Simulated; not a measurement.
Here is a crystal structure:

```
In Ag
1.0
     3.86490    0.00000    0.00000
     0.00000    3.86490    0.00000
     0.00000    0.00000    4.23786
In Ag
1 3
Direct
  0.00000 0.00000 0.00000
  0.50000 0.50000 0.00000
  0.50000 0.00000 0.47952
  0.00000 0.50000 0.52048
```

### Interpret the file: composition, symmetry and coordination.

The stoichiometry is InAg$_{3}$. The lattice is primitive tetragonal and the space group P-4m2 (No. 115). With Z = 1, the cell contains 1 In, 3 Ag. Each In atom has twelve Ag in a distorted cuboctahedral arrangement at 2.73 to 2.93 Å around it. About every Ag there are eight Ag and four In (2.74 to 2.93 Å to Ag, 2.73 to 2.93 Å to In). The bonds build a three-dimensional framework.

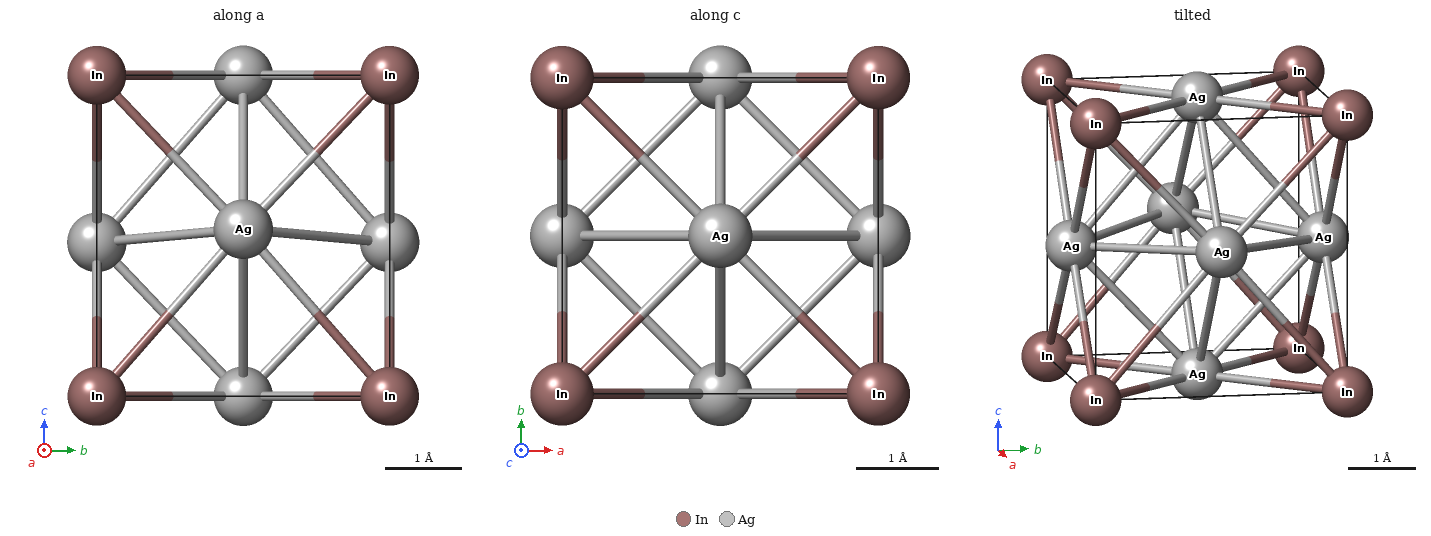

Crystal structure, ball-and-stick style, seen along the a axis, along the c axis and slightly off an axis. The conventional unit cell is drawn as a box. Colours: indium brown, silver light grey.

The structure comes from a structure as deposited in the Crystallography Open Database. The cell was then strained or its atoms displaced on purpose. An electronic-structure calculation with the program was run on it.

At this level of theory the cell isn't at rest (compressed, at 26 GPa), so its distances can differ from those at equilibrium, the more so the softer the solid.

Run time: the PBE single point behind this (4 atoms in its input) needed 38 s of wall time on one thread (processor not recorded). The program was a development build.
